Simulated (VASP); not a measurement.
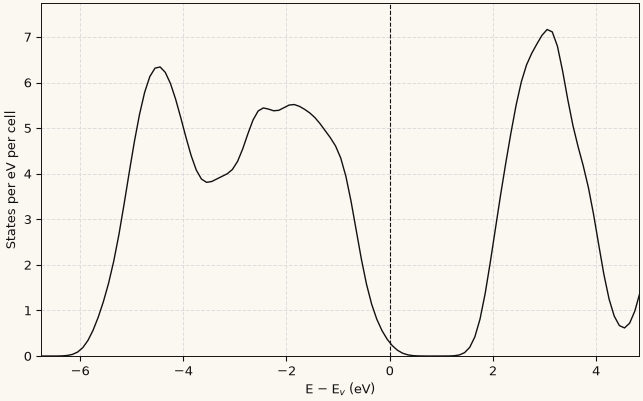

Density of states. Energies are counted from the top of the valence band. The DOS curve is built from the levels of the k mesh with Gaussians 0.55 eV wide, which also blur the band edges; ripples of that width can come from the mesh.

System: rutile TiO₂, space group P4_2/mnm, 6 atoms in the cell.

```cif
data_structure
_symmetry_space_group_name_H-M 'P4_2/mnm'
_symmetry_Int_Tables_number 136
_cell_length_a 4.5927
_cell_length_b 4.5927
_cell_length_c 2.9417
_cell_angle_alpha 90.000
_cell_angle_beta 90.000
_cell_angle_gamma 90.000
_cell_volume 62.05
loop_
_atom_site_label
_atom_site_type_symbol
_atom_site_symmetry_multiplicity
_atom_site_Wyckoff_symbol
_atom_site_fract_x
_atom_site_fract_y
_atom_site_fract_z
_atom_site_occupancy
Ti1 Ti 2 a 0.00000 0.00000 0.00000 1
O1 O 4 f 0.30432 0.30432 0.00000 1
```

Computed with VASP 6.6.1: PBEsol, VASP PAW PBE potentials, release 64 (Ti_sv, O), no spin polarisation, no spin-orbit coupling, 6×6×10 k mesh, 520 eV cutoff, Gaussian smearing of 0.03 eV.

**Metal or insulator, going by the density of states?**

There is a gap; over the k points computed it is 1.83 eV (direct to within 0.02 eV).

The PAW data sets were made with another functional. LDA, GGA and most meta-GGA functionals understate gaps. The cell was derived from a database entry in an earlier step, so it needn't be the measured one.

Time and hardware: the PBEsol band structure behind this (6 atoms in its input) took 2.3 min of wall time on 2 MPI ranks of Intel Xeon Platinum 8488C (Sapphire Rapids). The command was `mpirun -np 2 vasp_std > vasp.out`. The host was shared with other jobs.
